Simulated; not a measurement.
```xyz
3
Lattice="4.0501 0.0000 0.0000 -2.0251 3.5075 0.0000 0.0000 0.0000 6.7521" Properties=species:S:1:pos:R:3 pbc="T T T"
Fe    0.0000    0.0000    0.0000
I     0.0000    2.3383    1.6880
I     2.0251    1.1692    5.0641
```

Space group P-3m1; not relaxed (largest force 0.3 eV/Å); Hubbard U of 4 eV on Fe d only.

Level of theory: DFT PBE+U, spin-orbit coupling, plane waves, PAW.

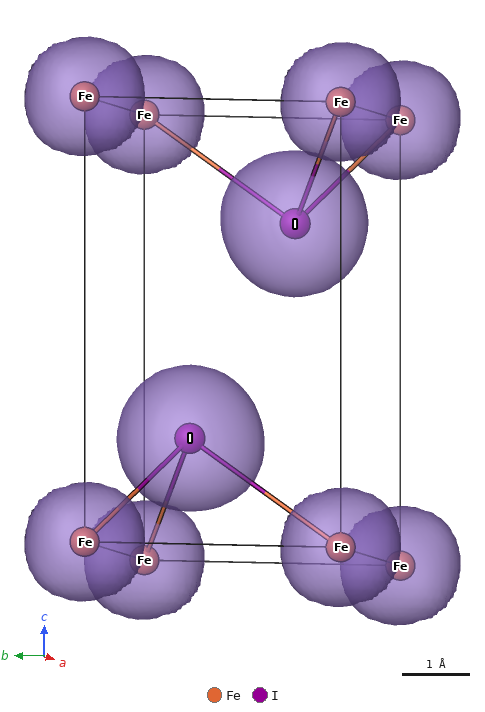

FeI$_{2}$. Isosurface of the valence electron density at 0.5 e/Å³ (purple), seen at an oblique angle. Sticks mark near contacts.

Q: Which contacts does the surface bridge?

A: At this value the density breaks into separate islands; it holds about 80 % of the electrons treated as valence (semicore included). It bridges none of the near contacts. It is pinched off along the shortest Fe–I (2.88 Å) contacts. On the grid the lowest density along these lines, outside the cores, is 0.23 e/Å³ (Fe–I, 2.88 Å).

Q: Does the calculation make it a metal, or give it a gap?

A: It is gapped, with a Kohn–Sham gap of 1.6 eV on the k-point mesh (the band edges may lie off the mesh, which would make the gap smaller).

Cost: the PBE+U single point with spin-orbit coupling behind this (3 atoms in its input) took 63 s of wall time on 8 threads of Arm Neoverse V2, with a peak memory of 1.8 GiB. The host was shared, so the time is rough. The program was a development build.
